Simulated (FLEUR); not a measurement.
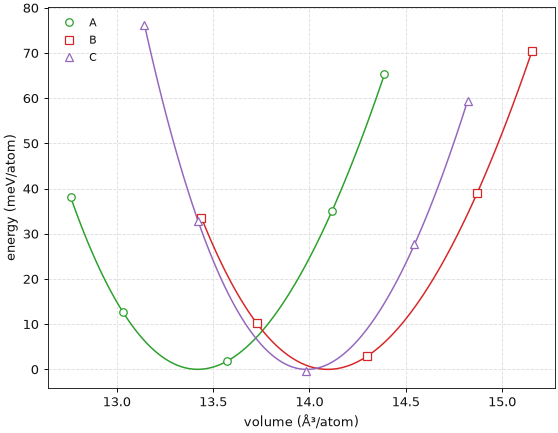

Plotted: energy against volume, with one curve for each element, for Os, Ru and Tc (all in space group P6_3/mmc (No. 194)). The labels are replaced by letters.

Computed with FLEUR MaX-R8.1 (later development tree): all-electron LAPW DFT, no spin polarisation; energies at scaled volumes of the given cell, shape and fractions fixed, counted from the fit's minimum, third-order Birch-Murnaghan fit. Level: WC.

- k mesh: 11×11×6
- occupations: Fermi–Dirac
- smearing width: 0.05 eV
- potentials: all electron

Question: Which letter stands for which compound?

Answer: A: Ru; B: Tc; C: Os.

Caveats: the atomic fractions, and in a volume scan the shape, are frozen while scaling, which makes layered, chain and framework solids too stiff.
